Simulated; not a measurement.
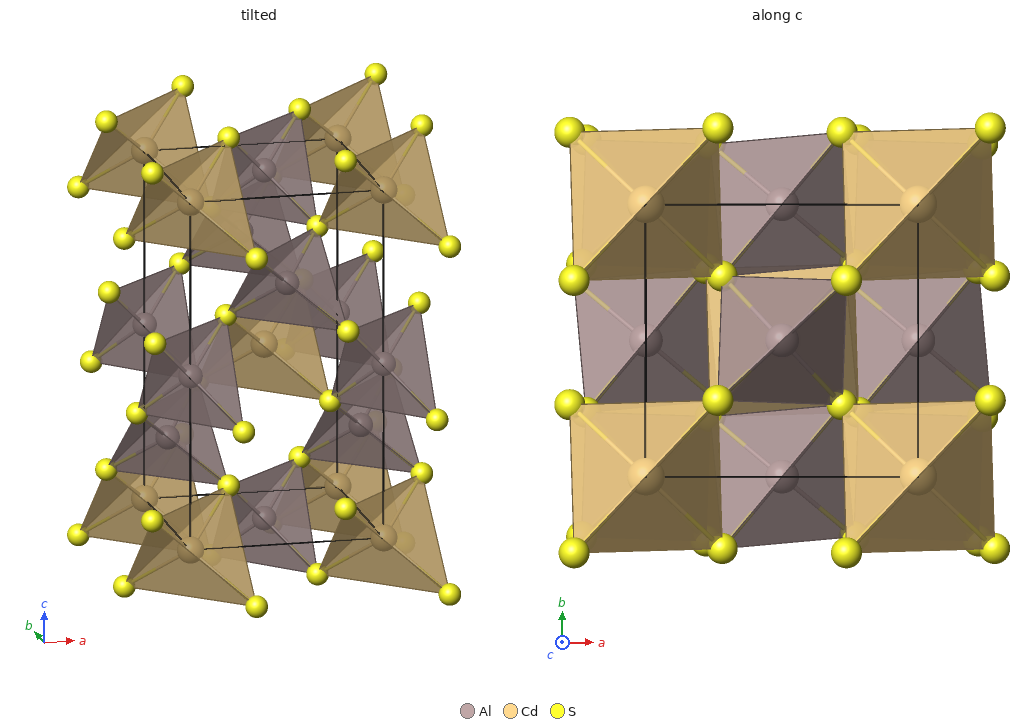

Polyhedral representation of a periodic structure, projected slightly off an axis and along the c axis. The conventional unit cell is outlined; an atom on or near a face, edge or corner is repeated at each equivalent position. Some neighbours outside the box are added.

Al₂CdS₄, space group I-4 (No. 82), a = 5.596 Å, b = 5.596 Å, c = 10.169 Å, α = 90.00°, β = 90.00°, γ = 90.00°. Its origin is a structure listed in the Materials Project. Earlier steps of the study may have refined or changed the cell and positions. An electronic-structure calculation with the program was run on it.

This one geometry was computed with an electronic-structure code (DFT, plane waves, PAW) at six levels of theory: HSE06, LDA, r2SCAN, PBE with spin-orbit coupling, r2SCANh and dielectric-dependent PBE0 (fraction 1/eps_inf of PBE). It was relaxed beforehand with r2SCAN.

Which level gives the highest pressure at this volume, and what does that say about its equilibrium volume?

Answer. Highest: PBE with spin-orbit coupling (1.6 GPa), which points to the largest equilibrium volume. Lowest, with the smallest volume: LDA (-2.6 GPa). Levels within 0.5 GPa of each other can't be told apart.

How does the band gap change with the level of theory?

Answer. LDA: a gap of 2.55 eV, indirect; PBE with spin-orbit coupling: a gap of 2.81 eV, indirect; r2SCAN: a gap of 3.36 eV, indirect; HSE06: a gap of 3.94 eV, indirect; r2SCANh: a gap of 3.99 eV, indirect; dielectric-dependent PBE0 (fraction 1/eps_inf of PBE): a gap of 4.25 eV, indirect.

Collect the results in a table.

Answer.
| level | cutoff (eV) | k-mesh of the run's cell | gap (eV) | pressure (GPa) |
| --- | --- | --- | --- | --- |
| HSE06 | 420 | 4×4×4 | 3.94 | 0.1 |
| LDA | 420 | 6×6×6 | 2.55 | -2.6 |
| r2SCAN | 500 | 6×6×6 | 3.36 | 0.0 |
| PBE with spin-orbit coupling | 420 | 6×6×6 | 2.81 | 1.6 |
| r2SCANh | 500 | 4×4×4 | 3.99 | -0.3 |
| dielectric-dependent PBE0 (fraction 1/eps_inf of PBE) | 420 | 4×4×4 | 4.25 | 0.3 |

Gaps are taken on the k-mesh, the band path or extra points of each run.

Timing: 6 timed runs behind this (inputs of 7 atoms) took 12 s to 2.6 min of wall time each (median 54 s), on 2 threads of AMD EPYC 7R13 (Zen 3), plus one NVIDIA H100 GPU for 4 of the runs. For example: LDA single point, 12 s on 2 threads; r2SCAN single point, 24 s on 2 threads; r2SCANh single point, 64 s on one NVIDIA H100 GPU, with 2 threads; HSE06 single point, 2.3 min on one NVIDIA H100 GPU, with 2 threads. The times give a sense of scale, and aren't a controlled comparison. The hosts were shared, and the program was a development build.
